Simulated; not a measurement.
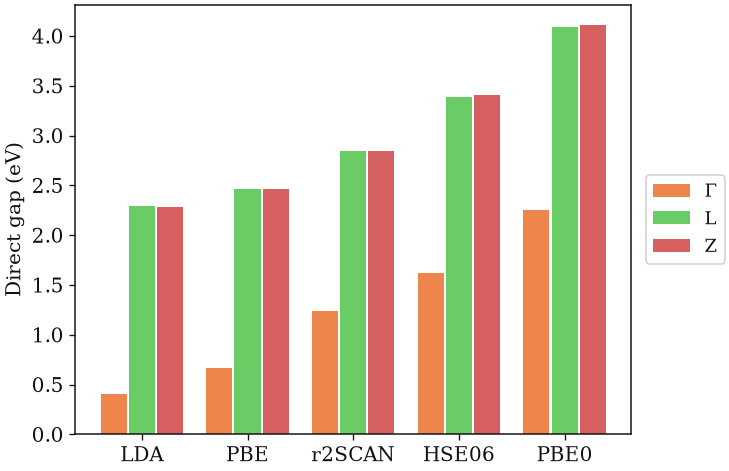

Direct gap at each named k point, by several methods on one cell of corundum-type In2S3, space group R-3c (No. 167), 10 atoms in the primitive cell, relaxed with r2SCAN; a = 6.603 Å, c = 17.719 Å (hexagonal axes). All runs are without spin-orbit coupling and carry no moments. In reduced coordinates of the cell that was run, L is (0.5, 0, 0) and Z is (0.5, 0.5, 0.5). The smallest gap is indirect or lies off these points.

### Does PBE0 open these direct gaps by one amount over PBE?

The shifts are +1.58 eV at Γ, +1.63 eV at L and +1.65 eV at Z, and at points that aren't plotted +1.68 eV (F), +1.67 eV (B) and +1.66 eV (Q): over the named points that both runs hold, a spread of 0.10 eV on a mean of 1.65 eV, so one shift describes them well.

### How do the methods rank at Γ?

From low to high: LDA 0.41, PBE 0.67, r2SCAN 1.24, HSE06 1.62, PBE0 2.25 eV.

| method | program | Γ (eV) | L (eV) | Z (eV) |
| --- | --- | --- | --- | --- |
| LDA | unnamed code | 0.41 | 2.29 | 2.28 |
| PBE | unnamed code | 0.67 | 2.46 | 2.46 |
| r2SCAN | unnamed code | 1.24 | 2.84 | 2.84 |
| HSE06 | unnamed code | 1.62 | 3.39 | 3.41 |
| PBE0 | unnamed code | 2.25 | 4.09 | 4.11 |

Settings. LDA: built-in PAW set, 6×6×6 k mesh, 420 eV cutoff, fixed occupations. PBE: built-in PAW set, 6×6×6 k mesh, 420 eV cutoff, Fermi-Dirac smearing of 0.02 eV. r2SCAN: built-in PAW set, 6×6×6 k mesh, 500 eV cutoff, fixed occupations. HSE06: built-in PAW set, 4×4×4 k mesh, 420 eV cutoff, fixed occupations. PBE0: built-in PAW set, 4×4×4 k mesh, 420 eV cutoff, fixed occupations.

These are five of the 6 methods that were run on this cell. Spin-orbit coupling is left out, which matters for In. The cell comes from a database of computed structures, and whether it is the stable form of this composition wasn't checked. LDA, r2SCAN, HSE06 and PBE0: the PAW data sets were made with another functional. LDA, GGA and most meta-GGA functionals understate gaps. Over all k points computed the smallest gap is 0.19 eV in LDA, 0.45 eV in PBE, 1.01 eV in r2SCAN, 1.39 eV in HSE06 and 2.02 eV in PBE0, from the valence top at a point off the named ones to the conduction bottom at Γ. In reduced coordinates of the cell that was run, F is (0.5, 0.5, 0), B is (0.764, 0.5, 0.236) and Q is (0.632, 0.368, 0).

Wall time of the runs with 10 atoms in the input: LDA single point, 9.8 s on 2 threads; PBE band structure, 14 s on 2 threads; r2SCAN single point, 19 s on 2 threads; PBE0 single point, 2 min on one NVIDIA H100 GPU, with 2 threads; HSE06 single point, 2.1 min on one NVIDIA H100 GPU, with 2 threads. They ran on 2 threads of AMD EPYC 7R13 (Zen 3), plus one NVIDIA H100 GPU for 2 of the runs. The times give a sense of scale, and aren't a controlled comparison. The hosts were shared, so the times are rough. The program was a development build.
